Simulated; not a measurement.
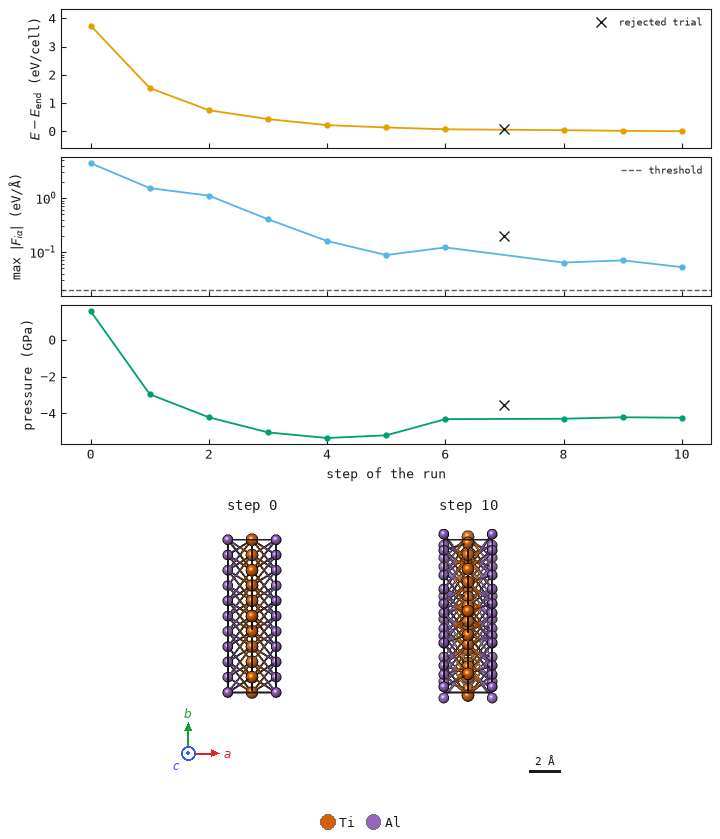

First and last geometry of a relaxation of an interface cell of composition TiAl, with the history of the run. A ball-and-stick model of the cell of the calculation, seen along the c axis.

Case: symmetric tilt boundary Sigma 5 (3 1 0), mirror on a plane, shift [0, 0].

Method: DFT PBE, scalar-relativistic, plane waves, PAW. Settings: plane-wave cutoff 420 eV; k-point mesh 10 × 4 × 2; occupations gaussian; smearing width 0.1 eV; no spin polarisation; cell relaxed at fixed a, b, alpha, beta, gamma; force threshold 0.02 eV/Å; at most 60 steps.

### Did the run converge, and what did it change?

The run was cut off at its time limit before it had confirmed the relaxation, so the last structure need not be the relaxed one. The energy falls by 3.740 eV per cell of the calculation in 9 accepted moves (10 points after the start). The largest force component goes from 4.4 to 0.053 eV/Å. Pressure: 1.55 GPa at the start and −4.24 GPa at the end. The line search rejected the trial step at point 7 of the run, counted from 0. The largest moves relative to the cell, 0.40 Å, are those of Al atoms. By element the largest moves are Al 0.40 Å, Ti 0.36 Å. The drawn cell changes as follows: a unchanged at 3.186 Å, b unchanged at 10.076 Å, c 20.452 → 21.628 Å (+5.8 %); the volume changes by +5.8 %. Some distances before and after: Ti–Ti 3.186 → 3.723 Å, Ti–Ti 3.186 → 3.677 Å, Al–Al 3.186 → 2.710 Å, Al–Al 2.165 → 2.619 Å. The run took 63 min on 4 threads of Intel(R) Xeon(R) Processor @ 2.50GHz (Skylake/Cascade Lake) (shared host), peak memory 4.6 GiB.
